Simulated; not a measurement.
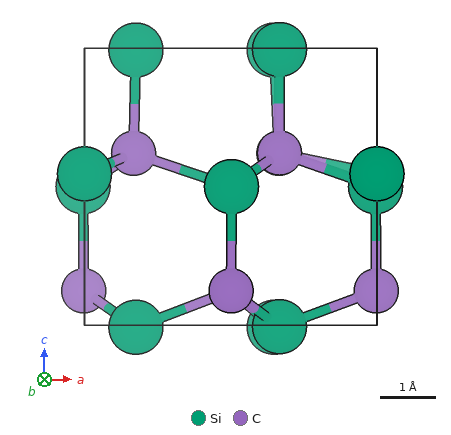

Shown here is a ball-and-stick view of the crystal, taken along the b axis. Lines trace the edges of the conventional unit cell.

Cell constants: a = 6.184 Å, b = 6.184 Å, c = 5.074 Å, α = 90.00°, β = 90.00°, γ = 120.00°.

Bond cut-offs: C–Si up to 2.17 Å (cut-off distances).

The composition is Si8C7.

> Give the coordination environment of C.

Four Si in a tetrahedral arrangement at about 1.8 to 1.9 Å.

> How do the bonded atoms link up through the crystal?

The bonds build a three-dimensional framework.

Its origin is a structure listed in the Materials Project, repeated into a supercell with a point defect put in. The atoms were relaxed in a fixed cell with DFT PBE, scalar-relativistic, plane waves, PAW.

The PBE relaxation behind this (15 atoms in its input) took 2.3 s of wall time on 4 threads of Intel Xeon Gold 6455B (Sapphire Rapids), with a peak memory of 0.51 GiB. The host was shared with other jobs. The program was a development build.
